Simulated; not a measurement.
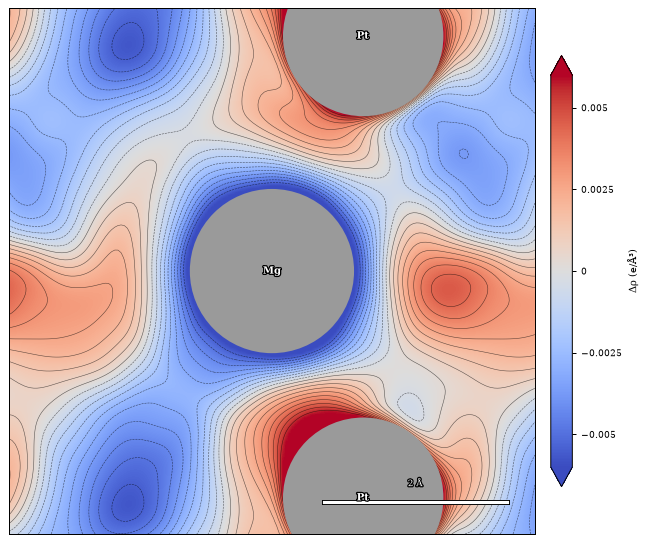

MgPt: difference of two self-consistent densities at the same geometry, ρ(r2SCAN) − ρ(PBE), on the (100) plane of the conventional cell. Grey discs cover the cores, where the PAW densities can't be compared. Cores are masked to 0.9 Å (Mg) and 0.9 Å (Pt).

Space group P2_13. Spin-orbit coupling, left out here, splits and shifts the levels of such heavy elements, by tenths of an eV up to several eV. The cell comes from a database of computed structures, not from a measurement.

Both runs: unnamed code, scalar-relativistic, plane waves and PAW, same cutoff, k-points and PAW files (made with PBE).

Question: What differs between the two levels of theory?

Answer: Against PBE, and outside the masked cores, the largest gain lies at the edge of the masked core of Pt, and the largest loss lies at the edge of the masked core of Mg.
- Bader charges are Mg +1.56 and Pt −1.56 e with PBE and Mg +1.61 and Pt −1.61 e with r2SCAN. Among metals such charges hang on how the charge between the atoms is shared out.
- At this volume the pressure is 4 GPa with PBE and 0 GPa with r2SCAN.

Run times: 89 s (r2SCAN) and 60 s (base cell), on 2 threads of Arm Neoverse V1, with other jobs on the host.
